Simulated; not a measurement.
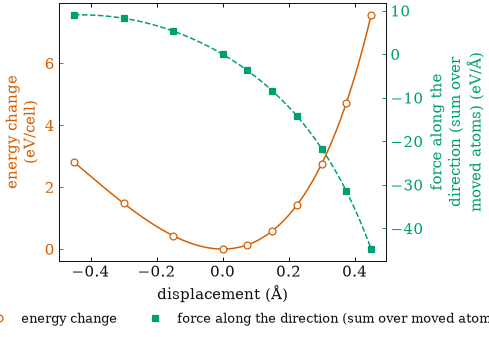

Plotted: energy change and force along the direction (sum over moved atoms) against displacement for C, space group Cmmm (No. 65).

The given structure:
```xyz
8
Lattice="2.1033 -4.3337 0.0000 2.1033 4.3337 0.0000 0.0000 0.0000 2.4857" Properties=species:S:1:pos:R:3 pbc="T T T"
C     3.4281    1.4444    0.0000
C     0.7785   -1.4444    0.0000
C     0.7785    1.4444    0.0000
C     3.4281   -1.4444    0.0000
C     1.3264   -0.7735    1.2428
C     2.8802    0.7735    1.2428
C     2.8802   -0.7735    1.2428
C     1.3264    0.7735    1.2428
```

Calculation: one atom of a crystal moved along a line, all else fixed, by plane-wave density functional theory with PAW datasets, free energies less that of the undisturbed cell; scalar-relativistic. Level: LDA, no spin polarisation.

```
       setting                                                value
   wave cutoff                                               420 eV
        k mesh                                               6×6×10
   occupations                                             Gaussian
smearing width                                              0.05 eV
       k shift                               (0, 0, 0) (mesh steps)
         start                                              relaxed
    moved atom                                                    5
     direction  (-0.3617, -0.4429, -0.8204) (Cartesian unit vector)
```

**Does the undistorted structure sit at the bottom of the curve?**

Yes: the energy rises on both sides of the starting structure, which is therefore a minimum along this path.

**Read off the course of the force along the direction (sum over moved atoms).**

It falls from 9.0 eV/Å at displacement −0.450 Å to −44.8 eV/Å at 0.450 Å, and changes sign near 0.00 Å.

**What does the calculation give for the harmonic force constant k (E = k x²/2 near the start)?**

44.5 eV/Å².

Caveats: gap closes along the scan on a mesh chosen for the insulator.

Time and hardware: 10 of the runs behind this (LDA single point; inputs of 8 atoms) took 7.6 to 34 s of wall time each (median 22 s), on 2 threads of Intel Xeon at 2.5 GHz (Skylake/Cascade Lake). Launch command: `dft run input.yaml --threads 2 --pin off --max-ram 5120MiB --backend cpu --events-out ev --progress --plain --runs-dir out`. The hosts were shared, and the program was a development build.
